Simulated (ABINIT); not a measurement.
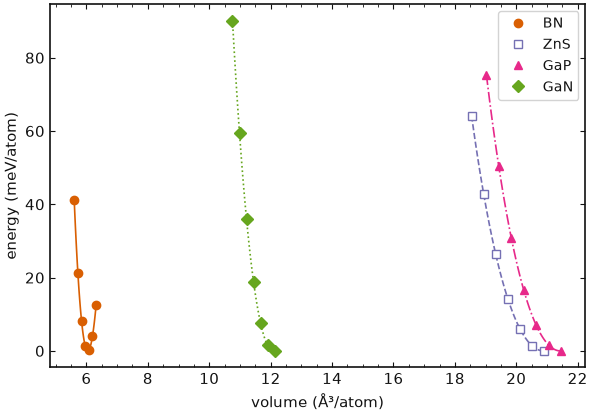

The plot gives the computed energy against volume, with one curve for each compound, for BN, GaN, GaP and ZnS (all in space group F-43m (No. 216)).

Method: plane-wave DFT, no spin polarisation; energies at scaled volumes of the given cell, shape and fractions fixed, counted from the fit's minimum, third-order Birch-Murnaghan fit (ABINIT 10.8.3). Level: RPBE.

```csv
setting,value
occupations,Fermi–Dirac
smearing width,0.05 eV
potentials,JTH PAW PBE v2.0
```

Settings that differ: BN: wave cutoff 680 eV, k mesh 13×13×13; ZnS: wave cutoff 544 eV, k mesh 9×9×9; GaP: wave cutoff 544 eV, k mesh 8×8×8; GaN: wave cutoff 680 eV, k mesh 10×10×10.

> Order the curves by fitted equilibrium volume, smallest first.

BN 6.046, GaN 12.090, ZnS 20.898, GaP 21.443 Å³/atom.

> Order the curves by fitted bulk modulus, smallest first.

ZnS 62.4, GaP 71.5, GaN 157.3, BN 358.0 GPa.

Keep in mind: the fit and the printed pressures may not fully agree, or the minimum may lie near the end of the range (ZnS, GaP, GaN); pressures at fixed basis lie under the slope of the energies; the cutoff is too low for a sound stress, which is left out (BN, ZnS, GaN).

Run times: 4 timed runs behind this (RPBE equation of state; inputs of 2 atoms) took 36 s to 3.4 min of wall time each, on one thread of various AMD EPYC, Arm Neoverse and Intel Xeon processors. Launch command: `abinit run.abi > log 2>&1`. The hosts were shared with other jobs, which can slow a run.
